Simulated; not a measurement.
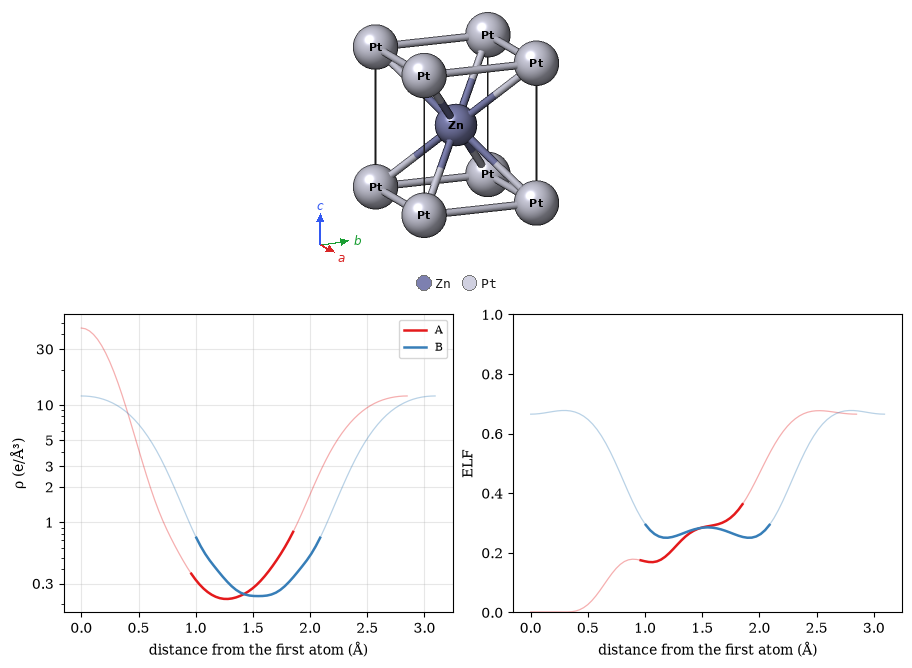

The picture shows: ZnPt. Valence pseudo-density and electron localisation function along straight lines between neighbouring atoms. Thin, pale parts lie inside the atomic spheres. The structure is drawn too.

Space group P4/mmm; changed on purpose from its base cell (strain +0.080 along x and y, +0.040 along z, atoms carried along); computed pressure about −25 GPa in this cell.

The calculation used DFT PBEsol, scalar-relativistic, plane waves, PAW.

Core electrons are frozen (PAW), and the valence fields are smoothed inside the atomic spheres.

Input

```
crystal:
  lattice:
    - [3.09312, 0.0, 0.0]
    - [0.0, 3.09312, 0.0]
    - [0.0, 0.0, 3.6504]
  atoms:
    - { symbol: Zn, position: [0.5, 0.5, 0.5] }
    - { symbol: Pt, position: [0.0, 0.0, 0.0] }
basis:
  ecutwfc: 420
kpoints:
  mp_grid: { grid: [16, 16, 14] }
hamiltonian:
  xc: pbesol
scf:
  occupations: { method: gaussian, width: 0.15 }
output:
  forces: true
  stress: true
  eigenvalues: true
  write_density: true
  write_potential: true
  elf: true
  volumetric_format: npy
```

Launched as:

```sh
dft run input.yaml --threads 1 --pin off --max-ram 2560MiB --backend cpu --events-out ev --progress --plain --runs-dir out
```

Below, planes, directions and counts refer to the conventional cell (a = 3.09 Å, b = 3.09 Å, c = 3.65 Å, α = 90.00°, β = 90.00°, γ = 90.00°).

Which curve belongs to which contact (Pt–Pt and Zn–Pt)? The first atom named is at distance zero.

Curve A: Zn–Pt (2.85 Å): ρ is about 0.24 e/Å³ halfway; the ELF is about 0.25 at the midpoint; no shared electron pair shows on this line. Curve B: Pt–Pt (3.09 Å): ρ at the midpoint is about 0.23 e/Å³; the ELF is about 0.30 at the midpoint: no shared electron pair shows on this line.

Cost: the PBEsol single point behind this (2 atoms in its input) took 15 s of wall time on one thread of Arm Neoverse V1, with a peak memory of 0.45 GiB. The host was shared with other jobs. The program was a development build.
